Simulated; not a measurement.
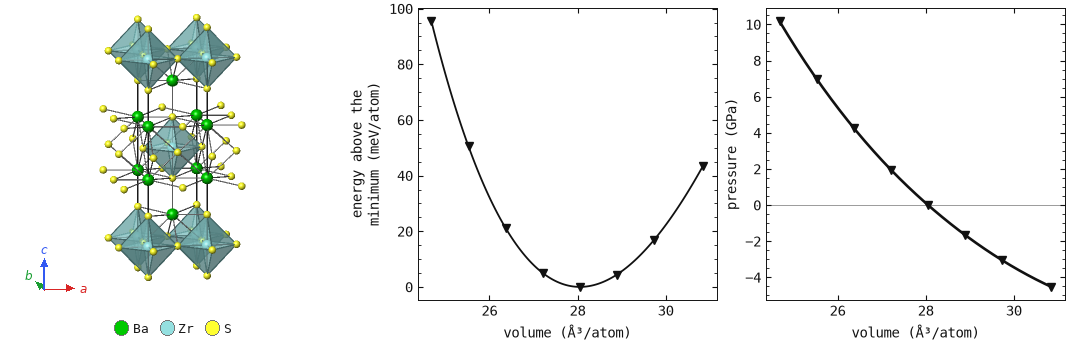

The picture above shows the energy above the minimum and pressure against volume for Ba₂ZrS₄, space group I4/mmm (No. 139). The conventional cell is drawn beside the plot.

Structure:
```xyz
7
Lattice="-2.4906 2.4906 7.9128 2.4906 -2.4906 7.9128 2.4906 2.4906 -7.9128" Properties=species:S:1:pos:R:3 pbc="T T T"
Ba    0.0000    0.0000   10.1582
Ba    0.0000    0.0000    5.6675
Zr    0.0000    0.0000    0.0000
S     0.0000    2.4906    0.0000
S     2.4906    0.0000    0.0000
S     0.0000    0.0000   13.2435
S     0.0000    0.0000    2.5822
```

Calculation: third-order Birch-Murnaghan fit to density functional energies at scaled volumes of the given relaxed cell, shape and atoms relaxed at each volume (as far as symmetry leaves them free); energies count from the fitted minimum; plane waves with PAW datasets, Γ-centred k mesh. Level: r2SCAN, no spin polarisation.

wave cutoff 500 eV; k mesh 8×8×8; occupations Gaussian; smearing width 0.02 eV.

Give the fitted equation-of-state parameters.

Answer. A third-order Birch–Murnaghan fit gives V0 = 28.05 Å³/atom, B0 = 59.6 GPa and B′ = 4.5.

Read off the course of the pressure.

Answer. It falls from 10.17 GPa at volume 24.682 Å³/atom to −4.53 GPa at 30.853 Å³/atom, and changes sign near 28.1 Å³/atom.

The computed values:

```
volume (Å³/atom)  energy above the minimum (meV/atom)  pressure (GPa)
          24.682                                 95.4           10.17
          25.524                                 50.5            6.98
          26.365                                 21.2            4.27
          27.207                                  5.0            1.96
          28.048                                  0.0            0.01
          28.890                                  4.4           -1.65
          29.731                                 16.9           -3.05
          30.853                                 43.6           -4.53
```

Wall-clock times with 7 atoms in the input, where recorded: r2SCAN fixed-volume relaxation (7 runs), 45 to 99 s each; r2SCAN cell relaxation, 82 s. They ran on 2 threads of Arm Neoverse V2 or Intel Xeon 6975P-C (Granite Rapids). Launch command: `dft run input.yaml --threads 2 --pin off --max-ram 5120MiB --backend cpu --events-out ev --progress --plain --runs-dir out`. The times give a sense of scale, and aren't a controlled comparison. The hosts were shared with other jobs. The program was a development build.
